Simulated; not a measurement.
**Geometry relaxation of LaCoPO (part 2 of 2)**

Continued. System: LaCoPO (8 atoms in the cell). Method: DFT PBE+U, scalar-relativistic, plane waves, PAW, Ueff = 3.3 eV on Co d, spin-polarised; cutoff 420 eV, 6×6×4 k-mesh, Gaussian smearing of 0.05 eV, collinear spins. The structure derives from a Materials Project entry.

Geometry of the input (Å; fractional positions):
```
4.0085  0.0000  0.0000
0.0000  4.0085  0.0000
0.0000  0.0000  8.2376
La 0.0000  0.5000  0.8477
La 0.5000  0.0000  0.1523
Co 0.5000  0.5000  0.5000
Co 0.0000  0.0000  0.5000
P  0.5000  0.0000  0.6191
P  0.0000  0.5000  0.3809
O  0.0000  0.0000  0.0000
O  0.5000  0.5000  0.0000
```

## Output, continued
```
--- Per-component energies (eV) ---
  E_band       = -669.459731
  E_kinetic    = 1794.492055
  E_local      = -10651.737708  (includes V_loc(G=0)·N_el)
  E_nonlocal   = 1275.658801
  E_hartree    = 4579.774132
  E_xc         = -871.117925
  E_vxc        = -1020.528375  (∫ρ·V_xc dr)
  E_hubbard    = 4.446452  (on-site DFT+U / exact-exchange correction)
  E_vhub       = -17.646270  (the Hubbard potential's part of the band-sum identity)
  E_paw        = -15328.625141  (= ΣΔE_a)
  E_vpaw       = -1209.253037  (= ΣTr[D̂ρ^β])
  E_aug_tail   = 0.005037  (compensation charges beyond the density's cutoff)
  E_ewald      = -6207.700182
  E_smearing   = -0.001264  (= −TS)
  E_closure    = -0.000000  (closes the sum)
  Σ components = -25404.805743   (vs F -25404.805743, Δ=0.00e0)
--- Forces (eV/Å), atoms counted from 1 ---
  atom   1  La     0.00000000     0.00000000    -0.00128037
  atom   2  La    -0.00000000     0.00000000     0.00128037
  atom   3  Co    -0.00000000     0.00000000     0.00000000
  atom   4  Co     0.00000000     0.00000000    -0.00000000
  atom   5  P      0.00000000     0.00000000    -0.00757196
  atom   6  P     -0.00000000     0.00000000     0.00757196
  atom   7  O     -0.00000000     0.00000000    -0.00000000
  atom   8  O      0.00000000     0.00000000     0.00000000
  max |Σ_I F_I| component: 1.65e-16 eV/Å
--- Stress (GPa, compression-positive) ---
        0.239525       0.000000       0.000000
        0.000000       0.239525      -0.000000
        0.000000      -0.000000       0.254758
  P = ⅓ Tr σ = 0.2446 GPa (2.446 kbar)
--- Band table (eV; the first three rows and the last of 60) ---
  k-point 0 ↑: bands = ["-82.4337", "-82.4267", "-46.1276", "-46.1276", "-46.0860", "-46.0860", "-45.0558", "-45.0470", "-19.8988", "-19.6801", "-7.2088", "-5.8253", "-3.7485", "-3.7485", "-3.3759", "-3.2812", "-3.2812", "-2.1158", "0.1451", "1.7896", "6.8732", "7.3778", "7.5101", "7.5451", "7.6894", "7.6894", "7.8819", "7.8819", "8.1269", "8.5554", "8.5554", "9.2868", "9.2868", "9.7870", "10.0288", "10.2016", "10.8933", "10.8933", "11.2668", "13.8033", "13.8763", "14.2082", "14.2082", "14.2806", "14.7860", "14.8856", "15.0523", "15.0523"]
  k-point 1 ↑: bands = ["-82.4336", "-82.4267", "-46.1276", "-46.1276", "-46.0860", "-46.0860", "-45.0558", "-45.0470", "-19.8986", "-19.6803", "-7.2070", "-5.8253", "-3.7486", "-3.7486", "-3.4119", "-3.2811", "-3.2811", "-2.0507", "0.1014", "1.8065", "6.7888", "7.3778", "7.4928", "7.4993", "7.6072", "7.6072", "8.0291", "8.0291", "8.2667", "8.4796", "8.4796", "9.2981", "9.2981", "9.7870", "10.0707", "10.2010", "10.8955", "10.8955", "11.3744", "13.6621", "13.7815", "14.1383", "14.1383", "14.2444", "14.7492", "14.8841", "15.1266", "15.1266"]
  k-point 2 ↑: bands = ["-82.4336", "-82.4267", "-46.1276", "-46.1276", "-46.0860", "-46.0860", "-45.0558", "-45.0470", "-19.8984", "-19.6805", "-7.2053", "-5.8253", "-3.7488", "-3.7488", "-3.4454", "-3.2809", "-3.2809", "-1.9866", "0.0566", "1.8231", "6.7094", "7.3778", "7.4637", "7.4885", "7.5590", "7.5590", "8.2042", "8.2042", "8.3427", "8.3427", "8.3769", "9.3083", "9.3083", "9.7870", "10.1139", "10.1998", "10.8979", "10.8979", "11.5005", "13.4460", "13.7553", "14.0766", "14.0766", "14.2104", "14.7477", "14.8827", "15.1716", "15.1716"]
  k-point 29 ↓: bands = ["-81.5154", "-81.5154", "-45.0550", "-45.0550", "-45.0023", "-45.0023", "-44.5424", "-44.5424", "-19.6812", "-19.6812", "-7.5345", "-7.5345", "-3.7278", "-3.7278", "-3.7046", "-3.7046", "-1.6522", "-1.6522", "1.6681", "1.6681", "6.3327", "6.3327", "7.4339", "7.4339", "8.5131", "8.5131", "9.0682", "9.0682", "9.2687", "9.2687", "9.3122", "9.3122", "10.3421", "10.3421", "10.5740", "10.5740", "10.8597", "10.8597", "11.0396", "11.0396", "13.3066", "13.3066", "14.8823", "14.8823", "14.9841", "14.9841", "15.1035", "15.1035"]
Occupation matrices written to [file]
--- Relaxed structure (1 steps of the walk, 1 accepted, 1 SCFs on fresh bases) ---
  F+E_penalty+E_count = -25404.80574311 eV   max|allowed force component| = 7.572e-3 eV/Å   (the final SCF, on the basis selected at the relaxed cell)
  cell:  # Å, volume = 132.3620 Å³
    - [4.0084942364, 0.0, 0.0]
    - [0.0, 4.0084942364, 0.0]
    - [0.0, 0.0, 8.2376002031]
  atoms:
    - { symbol: La, position: [0.0, 0.49999999999999994, 0.847657933] }
    - { symbol: La, position: [0.49999999999999994, 0.0, 0.152342067] }
    - { symbol: Co, position: [0.49999999999999994, 0.49999999999999994, 0.5] }
    - { symbol: Co, position: [0.0, 0.0, 0.5] }
    - { symbol: P, position: [0.49999999999999994, 0.0, 0.6190826237999999] }
    - { symbol: P, position: [0.0, 0.49999999999999994, 0.3809173762] }
    - { symbol: O, position: [0.0, 0.0, 0.0] }
    - { symbol: O, position: [0.49999999999999994, 0.49999999999999994, 0.0] }
--- Löwdin populations: 8 sites ---
  site symbol       q [e]    m [muB]
     0     La     10.3285    -0.0074
     1     La     10.3285    -0.0074
     2     Co     16.6299     0.7467
     3     Co     16.6299     0.7467
     4      P      5.2754    -0.0028
     5      P      5.2754    -0.0028
     6      O      6.4806    -0.0011
     7      O      6.4806    -0.0011
  spilling = 0.007323 (of n_electrons = 78.000000)
```

## File populations.tsv
```
# site	symbol	l	j	q_up	q_dn
# orbitals = lowdin
# n_electrons = 78.000000
# spilling = 0.007323
# projection_atom_La: [Kr 4d10] 4f0 5s2 5p6 5d1 6s2
# projection_atom_Co: [Ne] 3s2 3p6 3d7 4s2
# projection_atom_P: [Ne] 3s2 3p3
# projection_atom_O: [He] 2s2 2p4
0	La	0_5S	-	0.967050	0.967175
0	La	0_6S	-	0.190889	0.195051
0	La	1_5P	-	2.969921	2.969718
0	La	2_5D	-	0.883242	0.883985
0	La	3_4F	-	0.149453	0.152021
1	La	0_5S	-	0.967050	0.967175
1	La	0_6S	-	0.190889	0.195051
1	La	1_5P	-	2.969921	2.969718
1	La	2_5D	-	0.883242	0.883985
1	La	3_4F	-	0.149453	0.152021
2	Co	0_3S	-	0.989686	0.989802
2	Co	0_4S	-	0.284841	0.275304
2	Co	1_3P	-	2.996890	2.996846
2	Co	2_3D	-	4.416901	3.679636
3	Co	0_3S	-	0.989686	0.989802
3	Co	0_4S	-	0.284841	0.275304
3	Co	1_3P	-	2.996890	2.996846
3	Co	2_3D	-	4.416901	3.679636
4	P	0_3S	-	0.782362	0.779945
4	P	1_3P	-	1.853924	1.859135
5	P	0_3S	-	0.782362	0.779945
5	P	1_3P	-	1.853924	1.859135
6	O	0_2S	-	0.840302	0.840521
6	O	1_2P	-	2.399445	2.400367
7	O	0_2S	-	0.840302	0.840521
7	O	1_2P	-	2.399445	2.400367
```

## Trajectory as extended XYZ (Å, eV, eV/Å), 2 frames, from step=1 to step=2
```
8
Lattice="4.0085 0.0000 0.0000 0.0000 4.0085 0.0000 0.0000 0.0000 8.2376" Properties=species:S:1:pos:R:3:forces:R:3 step=1 energy=-25404.80574 pressure_GPa=0.24
La    0.0000    2.0042    6.9827    0.0000   0.0000  -0.0013
La    2.0042    0.0000    1.2549    0.0000   0.0000   0.0013
Co    2.0042    2.0042    4.1188    0.0000   0.0000   0.0000
Co    0.0000    0.0000    4.1188    0.0000   0.0000   0.0000
P     2.0042    0.0000    5.0998    0.0000   0.0000  -0.0076
P     0.0000    2.0042    3.1378    0.0000   0.0000   0.0076
O     0.0000    0.0000    0.0000    0.0000   0.0000   0.0000
O     2.0042    2.0042    0.0000    0.0000   0.0000   0.0000
8
Lattice="4.0085 0.0000 0.0000 0.0000 4.0085 0.0000 0.0000 0.0000 8.2376" Properties=species:S:1:pos:R:3:forces:R:3 step=2 energy=-25404.80574 pressure_GPa=0.24
La    0.0000    2.0042    6.9827    0.0000   0.0000  -0.0013
La    2.0042    0.0000    1.2549    0.0000   0.0000   0.0013
Co    2.0042    2.0042    4.1188    0.0000   0.0000   0.0000
Co    0.0000    0.0000    4.1188    0.0000   0.0000   0.0000
P     2.0042    0.0000    5.0998    0.0000   0.0000  -0.0076
P     0.0000    2.0042    3.1378    0.0000   0.0000   0.0076
O     0.0000    0.0000    0.0000    0.0000   0.0000   0.0000
O     2.0042    2.0042    0.0000    0.0000   0.0000   0.0000
```

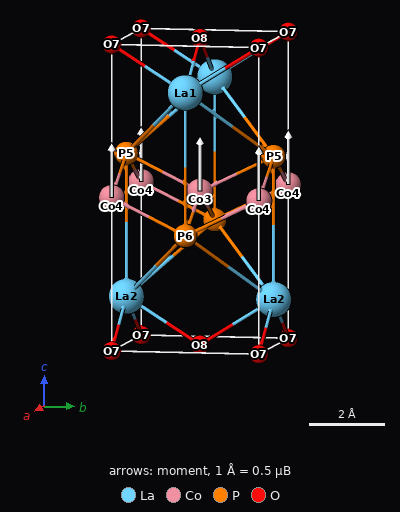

Figure 1. Magnetic moments of the sites as white arrows (ball-and-stick view of the cell of the calculation, seen slightly off an axis; atoms are numbered from 1 in the order of the input); small moments hardly show. The run is collinear, so the axis drawn is arbitrary. Site moments: Co3, Co4 (0.75 μB). They are counted near the atoms and needn't add up to the moment of the cell.

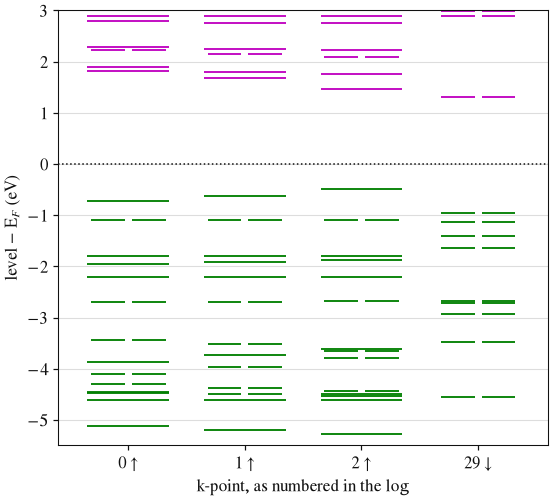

Figure 2. Kohn–Sham levels near the Fermi level (dotted) at the few k-points that the log prints; levels within 0.02 eV of each other stand side by side. The system is metallic on the full mesh.

## Results in brief

```tsv
quantity	value
outcome	converged
space group (tolerance 0.01 Å)	P4/nmm (129)
electrons treated	78
free energy	−25404.8057 eV
Fermi energy	11.989 eV
gap on the k-point mesh	none (metallic)
net moment of the cell	1.41 μB
integrated absolute moment	1.70 μB
pressure	0.24 GPa
final volume	132.36 Å³
largest force (length of the vector) at the end	0.008 eV/Å
final cell	a = 4.008 Å, b = 4.008 Å, c = 8.238 Å, α = 90.00°, β = 90.00°, γ = 90.00°
hardware	2 threads of Arm Neoverse V1, 24 GiB of memory available, shared host
wall time	37 s (CPU time 73 s)
peak memory	0.81 GiB
```
